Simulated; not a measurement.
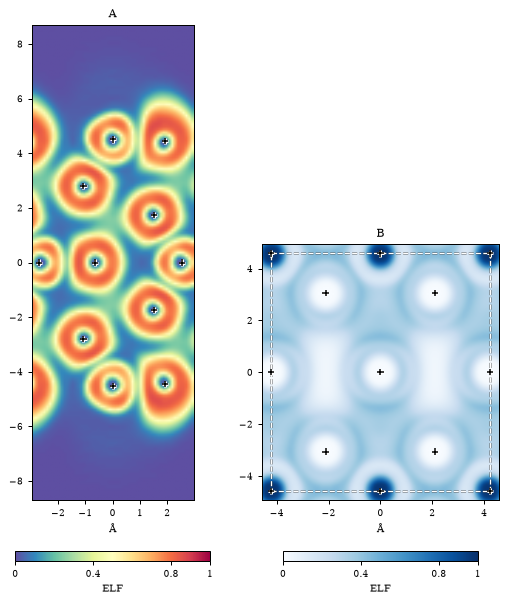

The electron localisation function of 2 systems, each on a plane through atoms (crosses mark nuclei in the plane).

Theory: DFT PBE, scalar-relativistic, plane waves, PAW.

System 1: TaN (slab), the (100) plane of the calculation cell, a cut from vacuum to vacuum. 

System 2: CoSn, the (110) plane of the calculation cell. Space group P6/mmm; a cell that goes back to a database of computed crystals (as listed there, or changed since), not necessarily the ambient phase; the program warned that a starting moment wasn't kept; spin-polarised, but the moments vanished.

```
CELL_PARAMETERS angstrom
5.29659 0.00000 0.00000
-2.64829 4.58698 0.00000
0.00000 0.00000 8.46058
ATOMIC_POSITIONS crystal
Co 0.00000 0.50000 0.50000
Co 0.00000 0.50000 0.00000
Co 0.50000 0.50000 0.50000
Co 0.50000 0.50000 0.00000
Co 0.50000 0.00000 0.50000
Co 0.50000 0.00000 0.00000
Sn 0.66667 0.33333 0.25000
Sn 0.66667 0.33333 0.75000
Sn 0.33333 0.66667 0.25000
Sn 0.33333 0.66667 0.75000
Sn 0.00000 0.00000 0.50000
Sn 0.00000 0.00000 0.00000
```

### Which map belongs to which system?

Panel A is system 1, TaN: the plane holds Ta and N. Ta–N (1.92 Å): the ELF peaks at about 0.80 in the valence shell of N, 0.6 Å from its nucleus, and is about 0.35 at the midpoint. Panel B is system 2, CoSn: the plane holds Co and Sn. Co–Sn (2.61 Å): the ELF is about 0.35 at the midpoint.

Wall-clock times: PBE cell relaxation (12 atoms), 2.3 min on 2 threads of Arm Neoverse V1; PBE relaxation (14 atoms), 9.5 min on one thread of Intel Xeon Platinum 8488C (Sapphire Rapids). Launch command of the longer: `dft run input.yaml --threads 1 --pin off --max-ram 2560MiB --backend cpu --events-out ev --progress --plain --runs-dir out`. Each time covers all that its run computed. The hosts were shared, and the program was a development build.
